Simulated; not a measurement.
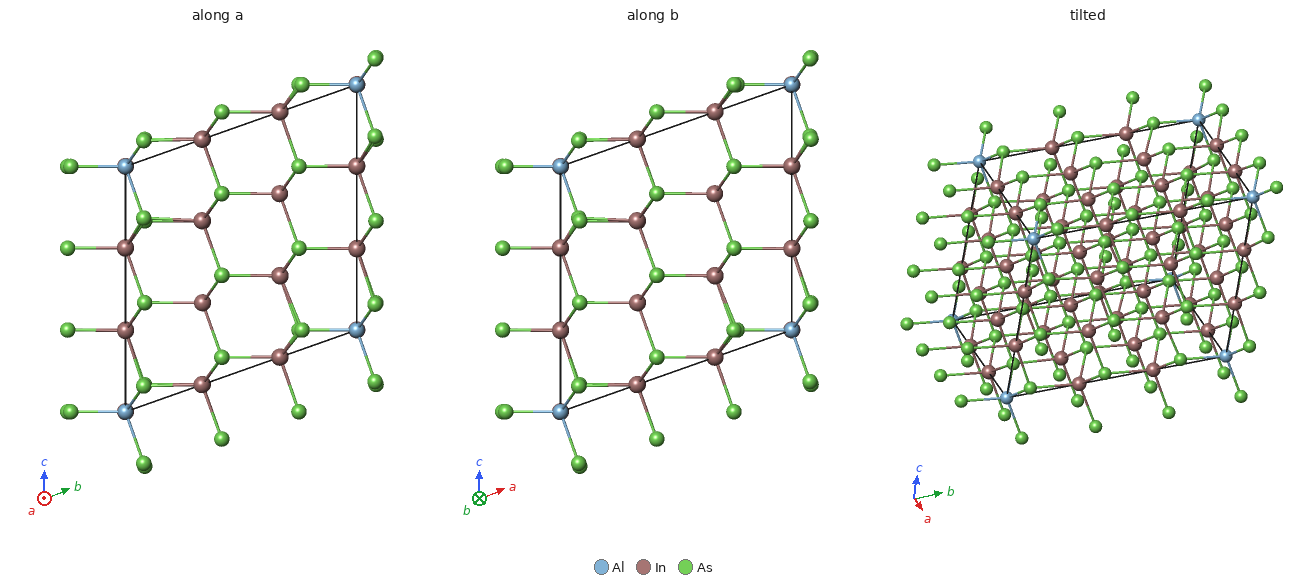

A ball-and-stick rendering, viewed along the a axis, along the b axis and slightly off an axis. Atoms at the boundary of the simulation cell (the box) are drawn once for each face, edge or corner they touch. A few atoms beyond the faces are included.

Lattice: a = 12.85 Å, b = 12.85 Å, c = 12.85 Å, α = 60.00°, β = 60.00°, γ = 60.00°.

The composition is AlIn$_{26}$As$_{27}$.

> What lattice type does the structure have?

Face-centred cubic.

> Describe the coordination of Al.

Four As in a tetrahedral arrangement at about 2.5 Å.

> What does the coordination shell of In look like?

Four As in a tetrahedral arrangement at about 2.6 Å.

> How far does the bonding extend?

The bonds build a three-dimensional framework.

It derives from a structure as deposited in the Crystallography Open Database, repeated into a supercell with a point defect put in. The atoms were relaxed in a fixed cell with the program, DFT, PBE, plane-wave PAW, scalar-relativistic, frozen cores.

Time and hardware: the run behind this (54 atoms in its input) took 2 min of wall time on 4 threads of Intel Xeon Platinum 8488C (Sapphire Rapids), with a peak memory of 6.3 GiB. The host was shared with other jobs. The program was a development build.
